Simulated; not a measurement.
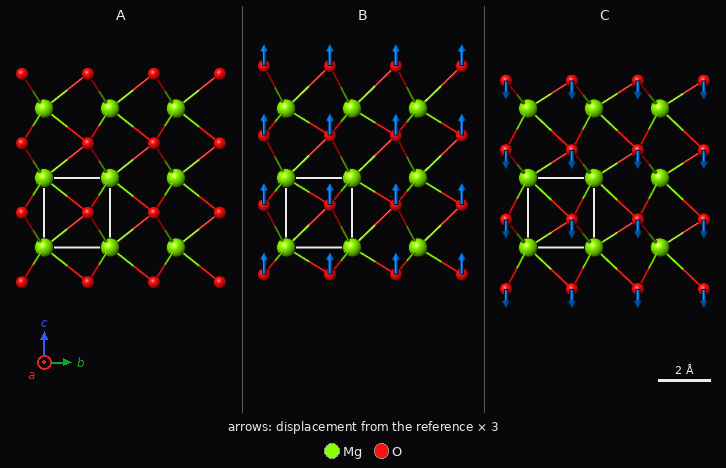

Energy scan for a crystal of MgO (P-6m2), in which the whole O sublattice is shifted rigidly, towards the nearest copy of atom 2 (O) at 2.680 Å, all else fixed. Style: ball-and-stick. Shown: the cell of the calculation, repeated 2 × 2 × 2 with one cell outlined, along the a axis. Blue arrows: displacements from the reference.

Theory: DFT PBEsol, scalar-relativistic, plane waves, PAW. (plane-wave cutoff 420 eV; k-point mesh 9 × 9 × 8; occupations gaussian; smearing width 0.05 eV; no spin polarisation). Energies (free energies at the smearing named) are counted from the cell as listed in its source, which wasn't relaxed.

Order these geometries by energy, lowest first.

Lowest first: A (the displacement 0.00 Å, 0.0 meV/cell), C (the displacement 0.2625 Å, 118.1 meV/cell), B (the displacement −0.30 Å, 155.2 meV/cell). Over the whole scan: the lowest computed point lies at the displacement 0.00 Å (0.0 meV/cell). The end points stand at 155.2 meV/cell (−0.30 Å) and 155.2 meV/cell (0.30 Å). A fit over the points gives a curvature at zero of about 3.3 eV/Å² per cell. The well is symmetric. At the highest point the shortest interatomic distance is 1.99 Å, against 2.16 Å in the reference. The distortion takes the space group from P-6m2 to P3m1.

Time and hardware: 9 of the runs behind this (PBEsol single point; inputs of 2 atoms) took 1.5 to 2.6 s of wall time each (median 1.9 s), on one thread (processor not recorded). Launch command: `dft run input.yaml --threads 1 --pin off --max-ram 1228MiB --backend cpu --events-out ev --progress --plain --runs-dir out`. The program was a development build.
